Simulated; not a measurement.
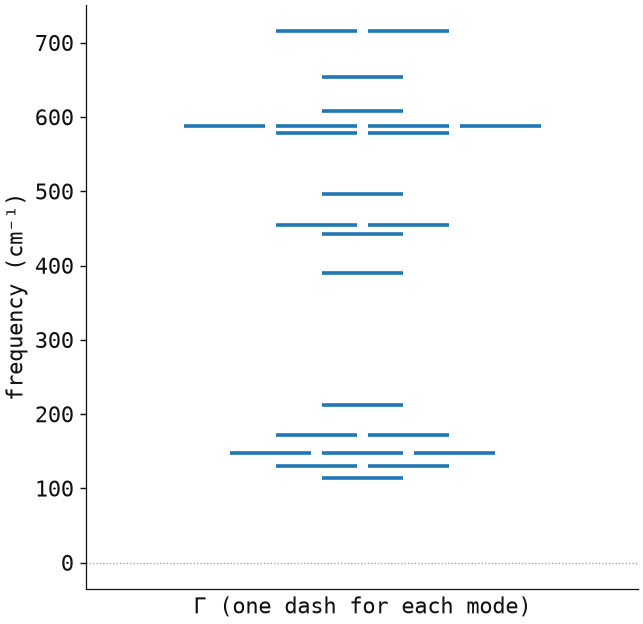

The plot gives the computed zone-centre optical phonon frequencies (the three acoustic modes are left out) for Ta₄N₅, space group I4/m (No. 87).

Structure:
```yaml
crystal:
  lattice:
    - [-3.39188, 3.39188, 2.11524]
    - [3.39188, -3.39188, 2.11524]
    - [3.39188, 3.39188, -2.11524]
  atoms:
    - { symbol: Ta, position: [0.78468, 0.60491, 0.38959] }
    - { symbol: Ta, position: [0.39509, 0.78468, 0.17978] }
    - { symbol: Ta, position: [0.60491, 0.21532, 0.82022] }
    - { symbol: Ta, position: [0.21532, 0.39509, 0.61041] }
    - { symbol: N, position: [0.50000, 0.50000, 0.00000] }
    - { symbol: N, position: [0.90797, 0.30634, 0.21431] }
    - { symbol: N, position: [0.69366, 0.90797, 0.60163] }
    - { symbol: N, position: [0.30634, 0.09203, 0.39837] }
    - { symbol: N, position: [0.09203, 0.69366, 0.78569] }
```

Computed with an electronic-structure code: harmonic phonon frequencies at the zone centre with atoms at rest in the given cell, without the long-range term of polar modes, the three translations left out, imaginary frequencies are negative; plane waves with PAW datasets, Γ-centred k mesh. Level: LDA, no spin polarisation.

- wave cutoff: 420 eV
- k mesh: 10×10×10
- occupations: Fermi–Dirac
- smearing width: 0.15 eV
- pressure: 0 GPa
- phonon method: linear response

Q: Are there unstable modes?

A: No frequency is imaginary, so the structure is stable to these displacements (zone-boundary modes weren't tested here).

Q: Where does the highest mode lie?

A: The highest mode lies at 715.7 cm⁻¹.

Note: metal sensitive to the k mesh; no spin polarisation, a magnetic state may lie lower.

The LDA phonon run behind this needed 11 min of wall time on 4 threads of Intel Xeon at 2.5 GHz (Skylake/Cascade Lake), with a peak memory of 4 GiB. Launch command: `dft run input.yaml --threads 4 --pin off --max-ram 12288MiB --backend cpu --events-out ev --progress --plain --runs-dir out`. The host was shared with other jobs. The program was a development build.
